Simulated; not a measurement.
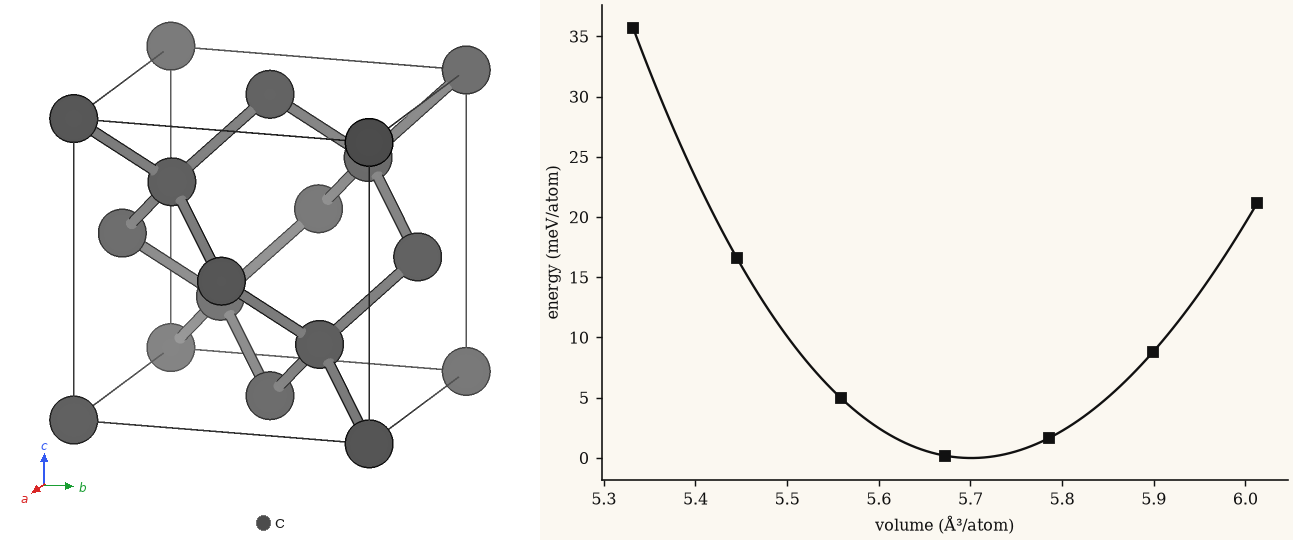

The figure shows the energy against volume for C, space group Fd-3m (No. 227). The conventional cell is drawn beside the plot.

Starting cell:
```cif
data_structure
_symmetry_space_group_name_H-M 'P 1'
_symmetry_Int_Tables_number 1
_cell_length_a 2.5221
_cell_length_b 2.5221
_cell_length_c 2.5221
_cell_angle_alpha 60.000
_cell_angle_beta 60.000
_cell_angle_gamma 60.000
_cell_volume 11.34
loop_
_atom_site_label
_atom_site_type_symbol
_atom_site_fract_x
_atom_site_fract_y
_atom_site_fract_z
_atom_site_occupancy
C1 C 0.75000 0.75000 0.75000 1
C2 C 0.50000 0.50000 0.50000 1
```

Method: plane-wave DFT, no spin polarisation; energies at scaled volumes of the given cell, shape and fractions fixed, counted from the fit's minimum, third-order Birch-Murnaghan fit. Level: BPBE.

k mesh 13×13×13; occupations Fermi–Dirac; smearing width 0.05 eV; potentials built-in PAW; wave cutoff 420 eV; density cutoff 1680 eV.

This calculation gives: equilibrium volume 5.70 Å³/atom and bulk modulus 432 GPa.

Now the level changes from BPBE to revPBE0. The second calculation uses k mesh 7×7×7. What happens?

The equilibrium volume falls from 5.70 to 5.61 Å³/atom (−1.6 %) and the bulk modulus rises from 432 to 464 GPa (+7.4 %).

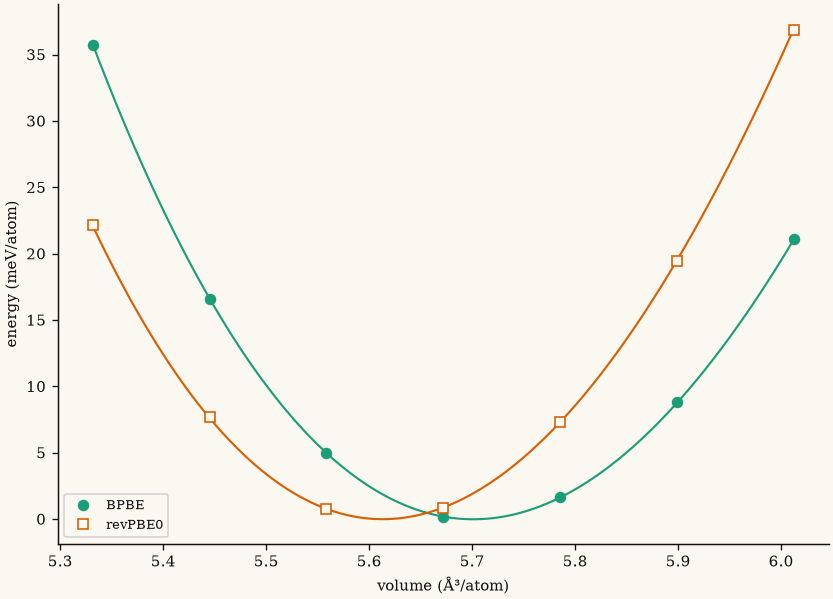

The two results together.

For BPBE, limits of the calculation: the functional was run on potentials made for another functional.

For revPBE0, limits of the calculation: coarse k mesh; the functional was run on potentials made for another functional.

V0 and the bulk modulus come from third-order Birch–Murnaghan fits.

Wall-clock times with 2 atoms in the input: BPBE single point (7 runs), 0.36 s each; BPBE equation of state, 2.5 s; revPBE0 single point (7 runs), 3.8 to 4 s each; revPBE0 equation of state, 27 s. They ran on 2 threads of Arm Neoverse V1 or Arm Neoverse V2. This isn't a like-for-like benchmark. The hosts were shared with other jobs. The program was a development build.
